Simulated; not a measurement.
**SiO$_{2}$: density, localisation and related maps**

Input

```
crystal:
  lattice:
    - [-4.469619345, 4.469619345, 4.469619345]
    - [4.469619345, -4.469619345, 4.469619345]
    - [4.469619345, 4.469619345, -4.469619345]
  atoms:
    - { symbol: Si, position: [0.5, 0.25, 0.75] }
    - { symbol: Si, position: [0.5, 0.75, 0.25] }
    - { symbol: Si, position: [0.25, 0.75, 0.5] }
    - { symbol: Si, position: [0.75, 0.25, 0.5] }
    - { symbol: Si, position: [0.25, 0.5, 0.75] }
    - { symbol: Si, position: [0.75, 0.5, 0.25] }
    - { symbol: O, position: [0.35252394, 0.0, 0.64747606] }
    - { symbol: O, position: [0.64747606, 0.64747606, 0.29495212] }
    - { symbol: O, position: [0.35252394, 0.64747606, 0.0] }
    - { symbol: O, position: [0.35252394, 0.70504788, 0.35252394] }
    - { symbol: O, position: [0.64747606, 0.29495212, 0.64747606] }
    - { symbol: O, position: [0.0, 0.35252394, 0.64747606] }
    - { symbol: O, position: [0.70504788, 0.35252394, 0.35252394] }
    - { symbol: O, position: [0.64747606, 0.35252394, 0.0] }
    - { symbol: O, position: [0.0, 0.64747606, 0.35252394] }
    - { symbol: O, position: [0.29495212, 0.64747606, 0.64747606] }
    - { symbol: O, position: [0.35252394, 0.35252394, 0.70504788] }
    - { symbol: O, position: [0.64747606, 0.0, 0.35252394] }
kpoints:
  mp_grid: { grid: [4, 4, 4] }
scf:
  occupations: { method: fermi_dirac, width: 0.02 }
hamiltonian:
  xc: pbe
  pseudopotentials: { kind: paw, frozen_core: stored }
output:
  forces: true
  stress: true
  populations: true
  efg: { quadrupole_moments_barn: { O: -0.02558 } }
  write_density: true
  write_potential: true
  elf: true
  volumetric_format: npy
```

Command:

```sh
dft run input.yaml --threads 1 --pin off --max-ram 3072MiB --backend cpu --events-out ev --progress --plain --runs-dir out
```

Below, planes, directions and counts refer to the conventional cell (a = 8.94 Å, b = 8.94 Å, c = 8.94 Å, α = 90.00°, β = 90.00°, γ = 90.00°).

Space group Im-3m; a cell that goes back to a database of computed crystals (as listed there, or changed since), not necessarily the ambient phase; computed pressure about 3 GPa in this cell.

Level of theory: DFT, PBE, plane-wave PAW, default files, scalar-relativistic, frozen cores.

The density is the valence pseudo-density of a PAW calculation; it isn't the true density close to the nuclei.

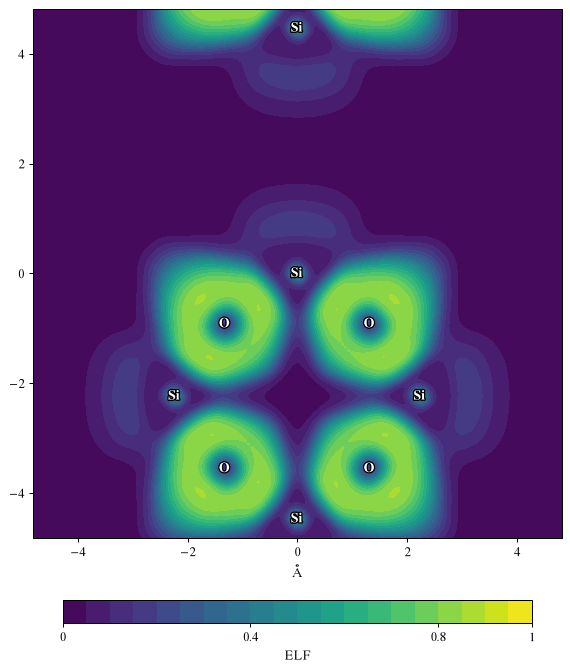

Figure 1. Electron localisation function on the (100) plane of the conventional cell.

> Read the bonding off the picture.

Atoms in the plane: Si and O.
Si–O (1.61 Å): the ELF peaks at about 0.85 between the atoms, as expected for a shared but strongly polarised pair.
The ELF also peaks beside O, away from the bonds: lone-pair regions.

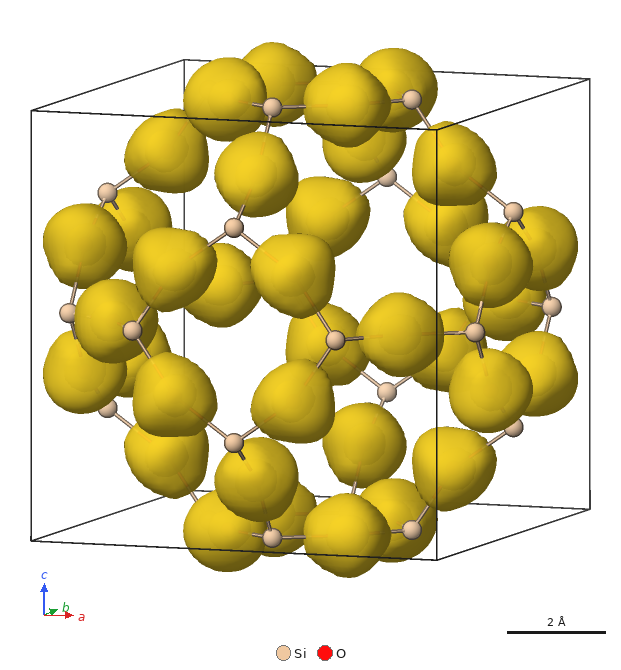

Figure 2. Isosurface of the ELF at 0.75 (yellow), seen slightly off an axis. Only the valence region is drawn (cores and ρ < 0.01 e/Å³ removed). Sticks mark near contacts.

> Identify the bonds, lone pairs and shells in this picture.

The surface consists of 24 regions on O in which the atom's valence shell and bonds are merged, counted in one cell of 36 atoms. Any copies at cell faces, edges or corners count once.

> Metal or insulator at this level of theory?

It is gapped, with a Kohn–Sham gap of 5.5 eV at the computed k-points (the band edges may lie off the mesh, which would make the gap smaller).

The run behind this (18 atoms in its input) needed 10 s of wall time on one thread of Intel Xeon 6975P-C (Granite Rapids), with a peak memory of 0.61 GiB. The host was shared with other jobs. The program was a development build.
